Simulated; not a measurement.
# Cu$_{3}$Sn: geometry relaxation (part 2 of 2)

Cu$_{3}$Sn (8 atoms in the cell); DFT PBE, scalar-relativistic, plane waves, PAW, no spin polarisation; cutoff 420 eV, 6×6×8 k-mesh, Gaussian smearing of 0.1 eV. The structure derives from a Materials Project entry.

Geometry of the input (Å; fractional positions):
```
5.5068  0.0000  0.0000
-2.7534  4.7690  0.0000
0.0000  0.0000  4.2727
Cu 0.1558  0.8442  0.7500
Cu 0.3115  0.1558  0.2500
Cu 0.8442  0.6885  0.2500
Cu 0.1558  0.3115  0.7500
Cu 0.6885  0.8442  0.7500
Cu 0.8442  0.1558  0.2500
Sn 0.3333  0.6667  0.2500
Sn 0.6667  0.3333  0.7500
```

```
basis re-selected at this cell: Δ(F+E_penalty+E_count) = -2.915e-3 eV, ΔP = -0.030 GPa vs the last step (what re-selecting the basis moved, of the pressure what is left beyond the Pulay correction that the steps carried, after the strain that the cell walked since its last selection, with what the two solves' SCF thresholds leave and, on support functions, any second-order correction that the steps lacked; it is no measure of the basis error at this ecutwfc). This SCF's stress stands 2.71e-2 GPa from its target on what of the cell is left free (relax.cell.stress_tol is 5.00e-2 GPa) and its largest allowed force component is 8.36e-4 eV/Å (relax.f_tol is 5.00e-3 eV/Å): within both
SCF converged after 6 iterations
Free energy (F): -51799.411745 eV
Harris-Foulkes:  -51799.411745 eV  (|F-HF|=2.18e-10)
Internal energy: -51799.400576 eV  (E = F + TS)
E sigma→0 (E₀):  -51799.406160 eV
Entropy (-TS):   -0.011169 eV (-1.396 meV/atom)
Fermi energy:    15.709313 eV
--- Per-component energies (eV) ---
  E_band       = -2351.112125
  E_kinetic    = 2175.309487
  E_local      = -28161.539323  (includes V_loc(G=0)·N_el)
  E_nonlocal   = 2293.188591
  E_hartree    = 12842.933994
  E_xc         = -1299.430364
  E_vxc        = -882.252264  (∫ρ·V_xc dr)
  E_paw        = -18272.380540  (= ΣΔE_a)
  E_vpaw       = -3461.686787  (= ΣTr[D̂ρ^β])
  E_aug_tail   = 0.001491  (compensation charges beyond the density's cutoff)
  E_ewald      = -21377.483911
  E_smearing   = -0.011169  (= −TS)
  E_closure    = -0.000000  (closes the sum)
  Σ components = -51799.411745   (vs F -51799.411745, Δ=0.00e0)
--- Forces (eV/Å), atoms counted from 1 ---
  atom   1  Cu     0.00072442    -0.00041824     0.00000000
  atom   2  Cu     0.00072442     0.00041824    -0.00000000
  atom   3  Cu    -0.00000000    -0.00083648     0.00000000
  atom   4  Cu     0.00000000     0.00083648    -0.00000000
  atom   5  Cu    -0.00072442    -0.00041824     0.00000000
  atom   6  Cu    -0.00072442     0.00041824    -0.00000000
  atom   7  Sn     0.00000000     0.00000000    -0.00000000
  atom   8  Sn     0.00000000    -0.00000000     0.00000000
  max |Σ_I F_I| component: 7.05e-18 eV/Å
--- Stress (GPa, compression-positive) ---
       -0.019099       0.000000       0.000000
       -0.000000      -0.019099       0.000000
        0.000000       0.000000      -0.027147
  P = ⅓ Tr σ = -0.0218 GPa (-0.218 kbar)
--- Band table (eV; the first three rows and the last of 35) ---
  k-point 0: bands = ["-97.2118", "-97.2075", "-97.2075", "-97.2064", "-97.2048", "-97.2048", "-54.6152", "-54.6120", "-54.6120", "-54.6059", "-54.6059", "-54.6021", "-54.5996", "-54.5996", "-54.5912", "-54.5861", "-54.5815", "-54.5758", "-54.5758", "-54.5672", "-54.5540", "-54.5540", "-54.5516", "-54.5516", "-5.9105", "-5.9004", "-5.9004", "-5.8943", "-5.8943", "-5.8893", "-5.8893", "-5.8835", "-5.8634", "-5.8634", "4.4955", "8.1379", "10.7842", "10.7842", "11.0611", "11.0777", "11.0777", "11.1049", "11.3031", "11.6172", "11.6172", "11.9015", "11.9015", "12.0861", "12.2341", "12.2987", "12.4125", "12.4125", "12.5100", "12.5100", "12.8780", "12.9036", "12.9036", "12.9876", "12.9876", "13.0051", "13.0051", "13.0982", "13.0982", "13.4080", "13.5072", "13.5337", "13.5533", "13.8692", "13.9967", "13.9967", "14.7290", "14.7290", "16.5178", "18.6338", "19.9883", "19.9883", "20.7995", "20.7995", "20.8215", "21.0369", "22.7670", "22.7680", "22.7680", "22.8171", "22.8171", "24.0220"]
  k-point 1: bands = ["-97.2116", "-97.2074", "-97.2074", "-97.2066", "-97.2049", "-97.2049", "-54.6138", "-54.6137", "-54.6137", "-54.6071", "-54.6071", "-54.6015", "-54.5967", "-54.5967", "-54.5914", "-54.5867", "-54.5815", "-54.5757", "-54.5757", "-54.5684", "-54.5539", "-54.5539", "-54.5517", "-54.5517", "-5.9073", "-5.9051", "-5.9051", "-5.8966", "-5.8966", "-5.8839", "-5.8839", "-5.8824", "-5.8629", "-5.8629", "4.6185", "8.0739", "10.8648", "10.8648", "10.9323", "11.0142", "11.1031", "11.1031", "11.2349", "11.6462", "11.6462", "11.9063", "11.9063", "11.9852", "12.2758", "12.4943", "12.4943", "12.5008", "12.5008", "12.5209", "12.5771", "12.8883", "12.8883", "12.8992", "12.8992", "13.0827", "13.0827", "13.0870", "13.0870", "13.4116", "13.4917", "13.5036", "13.5306", "13.8942", "13.9367", "13.9367", "14.7051", "14.7051", "17.3998", "17.6602", "19.3321", "19.3321", "19.8371", "19.8371", "19.9796", "22.0991", "23.4912", "23.4912", "23.9955", "23.9955", "24.0445", "24.4373"]
  k-point 2: bands = ["-97.2110", "-97.2072", "-97.2071", "-97.2071", "-97.2052", "-97.2052", "-54.6162", "-54.6162", "-54.6102", "-54.6102", "-54.6098", "-54.5997", "-54.5922", "-54.5910", "-54.5910", "-54.5884", "-54.5813", "-54.5759", "-54.5759", "-54.5718", "-54.5537", "-54.5537", "-54.5519", "-54.5519", "-5.9109", "-5.9109", "-5.9020", "-5.9020", "-5.8993", "-5.8801", "-5.8759", "-5.8759", "-5.8622", "-5.8622", "4.9829", "7.7880", "10.4840", "10.6609", "11.0703", "11.0703", "11.1727", "11.1727", "11.4263", "11.7273", "11.7273", "11.9282", "11.9282", "11.9431", "12.2228", "12.3973", "12.4508", "12.4508", "12.6585", "12.6585", "12.8437", "12.8437", "12.8890", "12.8975", "12.8975", "13.0842", "13.0842", "13.1463", "13.1463", "13.3214", "13.4236", "13.4931", "13.6258", "13.7552", "13.7552", "13.9227", "14.6035", "14.6035", "16.4244", "18.1803", "18.3132", "18.3132", "18.6121", "18.6121", "19.7165", "24.2638", "24.3251", "24.3251", "25.2043", "25.9276", "25.9276", "25.9817"]
  k-point 34: bands = ["-97.2088", "-97.2088", "-97.2065", "-97.2065", "-97.2061", "-97.2061", "-54.6156", "-54.6156", "-54.6143", "-54.6143", "-54.5971", "-54.5971", "-54.5955", "-54.5955", "-54.5808", "-54.5808", "-54.5799", "-54.5799", "-54.5753", "-54.5753", "-54.5583", "-54.5583", "-54.5536", "-54.5536", "-5.8988", "-5.8988", "-5.8902", "-5.8902", "-5.8868", "-5.8868", "-5.8760", "-5.8760", "-5.8753", "-5.8753", "7.2449", "7.2449", "9.3072", "9.3072", "9.9066", "9.9066", "11.3643", "11.3643", "11.7476", "11.7476", "11.8070", "11.8070", "12.0060", "12.0060", "12.0857", "12.0857", "12.2431", "12.2431", "12.4891", "12.4891", "12.5783", "12.5783", "12.9421", "12.9421", "12.9629", "12.9629", "13.1229", "13.1229", "13.1284", "13.1284", "13.2391", "13.2391", "13.4259", "13.4259", "13.5721", "13.5721", "16.4864", "16.4864", "18.0501", "18.0501", "18.0648", "18.0648", "22.8868", "22.8868", "23.1597", "23.1597", "23.4693", "23.4693", "24.4212", "24.4212", "24.9655", "24.9655"]
--- Relaxed structure (5 steps of the walk, 5 accepted, 1 SCFs on fresh bases) ---
  F+E_penalty+E_count = -51799.41174456 eV   max|allowed force component| = 8.365e-4 eV/Å   (the final SCF, on the basis selected at the relaxed cell)
  cell:  # Å, volume = 116.9487 Å³
    - [5.561146612335661, -2.3454429189257765e-33, 3.664754560821526e-35]
    - [-2.7805733061678306, 4.816094240452454, 2.038401655773351e-34]
    - [2.843461065966421e-35, 1.990422746176495e-34, 4.36652735025117]
  atoms:
    - { symbol: Cu, position: [0.1557194039876013, 0.8442805960123986, 0.7500000000000001] }
    - { symbol: Cu, position: [0.31143880797520274, 0.1557194039876014, 0.25000000000000006] }
    - { symbol: Cu, position: [0.8442805960123987, 0.6885611920247974, 0.25000000000000006] }
    - { symbol: Cu, position: [0.1557194039876014, 0.3114388079752028, 0.7500000000000001] }
    - { symbol: Cu, position: [0.6885611920247973, 0.8442805960123986, 0.7500000000000001] }
    - { symbol: Cu, position: [0.8442805960123986, 0.1557194039876014, 0.25000000000000006] }
    - { symbol: Sn, position: [0.3333333333333333, 0.6666666666666666, 0.25000000000000006] }
    - { symbol: Sn, position: [0.6666666666666666, 0.3333333333333333, 0.7500000000000001] }
```

### Trajectory as extended XYZ (Å, eV, eV/Å), 6 frames, from step=1 to step=6
```
8
Lattice="5.5068 0.0000 0.0000 -2.7534 4.7690 0.0000 0.0000 0.0000 4.2727" Properties=species:S:1:pos:R:3:forces:R:3 step=1 energy=-51799.33639 pressure_GPa=5.09
Cu   -1.4667    4.0261    3.2045    0.0277  -0.0160   0.0000
Cu    1.2867    0.7429    1.0682    0.0277   0.0160   0.0000
Cu    2.7534    3.2833    1.0682    0.0000  -0.0320   0.0000
Cu    0.0000    1.4858    3.2045    0.0000   0.0320   0.0000
Cu    1.4667    4.0261    3.2045   -0.0277  -0.0160   0.0000
Cu    4.2201    0.7429    1.0682   -0.0277   0.0160   0.0000
Sn    0.0000    3.1793    1.0682    0.0000   0.0000   0.0000
Sn    2.7534    1.5897    3.2045    0.0000   0.0000   0.0000
8
Lattice="5.5849 0.0000 0.0000 -2.7924 4.8366 0.0000 0.0000 0.0000 4.3300" Properties=species:S:1:pos:R:3:forces:R:3 step=2 energy=-51799.40497 pressure_GPa=0.22
Cu   -1.4986    4.0897    3.2475    0.0456  -0.0263   0.0000
Cu    1.2938    0.7470    1.0825    0.0456   0.0263   0.0000
Cu    2.7924    3.3427    1.0825    0.0000  -0.0526   0.0000
Cu    0.0000    1.4940    3.2475    0.0000   0.0526   0.0000
Cu    1.4986    4.0897    3.2475   -0.0456  -0.0263   0.0000
Cu    4.2911    0.7470    1.0825   -0.0456   0.0263   0.0000
Sn    0.0000    3.2244    1.0825    0.0000   0.0000   0.0000
Sn    2.7924    1.6122    3.2475    0.0000   0.0000   0.0000
8
Lattice="5.5783 0.0000 0.0000 -2.7891 4.8309 0.0000 0.0000 0.0000 4.3422" Properties=species:S:1:pos:R:3:forces:R:3 step=3 energy=-51799.40710 pressure_GPa=0.09
Cu   -1.4932    4.0827    3.2566    0.0282  -0.0163   0.0000
Cu    1.2959    0.7482    1.0855    0.0282   0.0163   0.0000
Cu    2.7891    3.3345    1.0855    0.0000  -0.0326   0.0000
Cu    0.0000    1.4964    3.2566    0.0000   0.0326   0.0000
Cu    1.4932    4.0827    3.2566   -0.0282  -0.0163   0.0000
Cu    4.2824    0.7482    1.0855   -0.0282   0.0163   0.0000
Sn    0.0000    3.2206    1.0855    0.0000   0.0000   0.0000
Sn    2.7891    1.6103    3.2566    0.0000   0.0000   0.0000
8
Lattice="5.5596 0.0000 0.0000 -2.7798 4.8148 0.0000 0.0000 0.0000 4.3682" Properties=species:S:1:pos:R:3:forces:R:3 step=4 energy=-51799.40877 pressure_GPa=0.04
Cu   -1.4824    4.0657    3.2761    0.0108  -0.0062   0.0000
Cu    1.2974    0.7490    1.0920    0.0108   0.0062   0.0000
Cu    2.7798    3.3167    1.0920    0.0000  -0.0125   0.0000
Cu    0.0000    1.4981    3.2761    0.0000   0.0125   0.0000
Cu    1.4824    4.0657    3.2761   -0.0108  -0.0062   0.0000
Cu    4.2622    0.7490    1.0920   -0.0108   0.0062   0.0000
Sn    0.0000    3.2098    1.0920    0.0000   0.0000   0.0000
Sn    2.7798    1.6049    3.2761    0.0000   0.0000   0.0000
8
Lattice="5.5611 0.0000 0.0000 -2.7806 4.8161 0.0000 0.0000 0.0000 4.3665" Properties=species:S:1:pos:R:3:forces:R:3 step=5 energy=-51799.40883 pressure_GPa=0.01
Cu   -1.4816    4.0661    3.2749    0.0007  -0.0004   0.0000
Cu    1.2990    0.7500    1.0916    0.0007   0.0004   0.0000
Cu    2.7806    3.3162    1.0916    0.0000  -0.0009   0.0000
Cu    0.0000    1.4999    3.2749    0.0000   0.0009   0.0000
Cu    1.4816    4.0661    3.2749   -0.0007  -0.0004   0.0000
Cu    4.2622    0.7500    1.0916   -0.0007   0.0004   0.0000
Sn    0.0000    3.2107    1.0916    0.0000   0.0000   0.0000
Sn    2.7806    1.6054    3.2749    0.0000   0.0000   0.0000
8
Lattice="5.5611 0.0000 0.0000 -2.7806 4.8161 0.0000 0.0000 0.0000 4.3665" Properties=species:S:1:pos:R:3:forces:R:3 step=6 energy=-51799.41174 pressure_GPa=-0.02
Cu   -1.4816    4.0661    3.2749    0.0007  -0.0004   0.0000
Cu    1.2990    0.7500    1.0916    0.0007   0.0004   0.0000
Cu    2.7806    3.3162    1.0916    0.0000  -0.0008   0.0000
Cu    0.0000    1.4999    3.2749    0.0000   0.0008   0.0000
Cu    1.4816    4.0661    3.2749   -0.0007  -0.0004   0.0000
Cu    4.2622    0.7500    1.0916   -0.0007   0.0004   0.0000
Sn    0.0000    3.2107    1.0916    0.0000   0.0000   0.0000
Sn    2.7806    1.6054    3.2749    0.0000   0.0000   0.0000
```

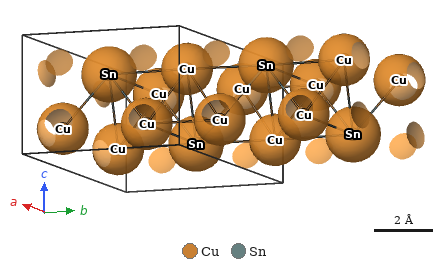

*Isosurface of the valence electron density at 0.6 e/Å³ (orange), seen at an oblique angle. Sticks mark near contacts. The outline is the cell set on symmetry axes.*

At this value the density breaks into separate islands; it holds about 85 % of the electrons treated as valence (semicore included). It is pinched off along the Cu–Cu (2.60 Å), Cu–Sn (2.77 Å) and Cu–Cu (2.65 Å) contacts. On the grid the lowest density along these lines, outside the cores, is 0.24 e/Å³ (Cu–Cu, 2.60 Å), 0.25 e/Å³ (Cu–Sn, 2.77 Å) and 0.24 e/Å³ (Cu–Cu, 2.65 Å). The plotted fields are those of the smooth pseudo-waves, so they aren't physical inside the PAW spheres.

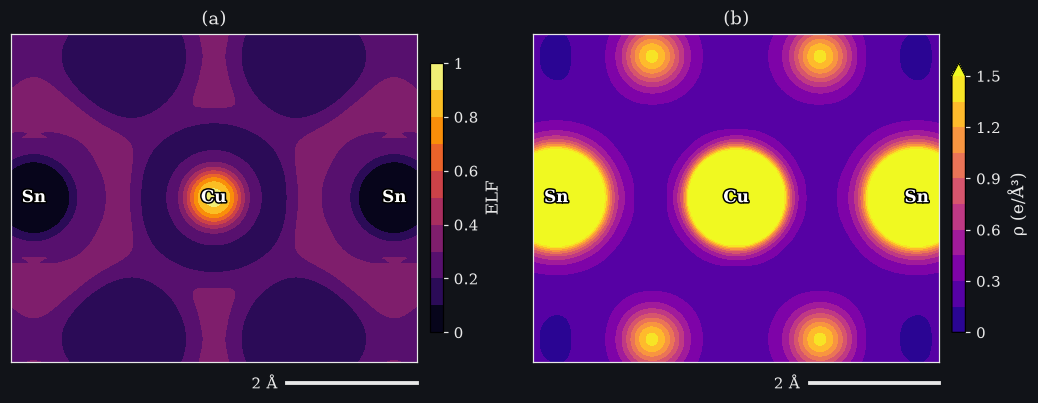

*(a) electron localisation function; (b) valence charge density (pseudo) on the (010) plane of the conventional cell.*

The section cuts through Cu and Sn sites. Cu–Sn (2.78 Å): the density is about 0.26 e/Å³ at the midpoint; the ELF is about 0.35 at the midpoint (no shared electron pair). Away from the nuclei the density in this plane falls to 0.14 e/Å³ at its lowest. The strong features right at Cu lie inside the PAW spheres (semicore, d or f shells) and say nothing about bonding.

A run of the PBE cell relaxation behind this (8 atoms in its input) took 76 s (wall time) on 2 threads of Arm Neoverse V2, with a peak memory of 0.61 GiB. Command: `dft run input.yaml --threads 2 --pin off --max-ram 5120MiB --backend cpu --events-out ev --progress --plain --runs-dir out`. The host was shared, so the time is rough. The program was a development build.
